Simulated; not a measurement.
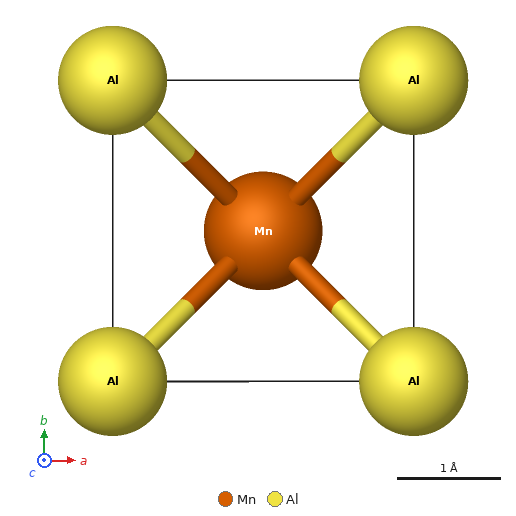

Structure drawing (ball-and-stick), viewed along the c axis. One conventional unit cell is framed, with atoms on its boundary repeated.

Edges and angles: a = 2.95 Å, b = 2.95 Å, c = 2.95 Å, α = 90.00°, β = 90.00°, γ = 90.00°.

Pairs joined by sticks: Al–Mn up to 2.86 Å (cut-off distances).

The composition is MnAl.

> Describe the environment of the Mn atoms.

Eight Al in a cubic arrangement at about 2.6 Å. Some metal-metal contacts may not be counted.

> What is the topology of the bonding, in broad terms?

The bonds build a three-dimensional framework.

The cell started as a structure listed in the Materials Project. It was relaxed with the program, DFT PBE, scalar-relativistic, plane waves, PAW under a constraint or pressure on the cell, so some stress remains.

Cost: the run behind this (2 atoms in its input) took 24 s of wall time on one thread (processor not recorded). The program was a development build.
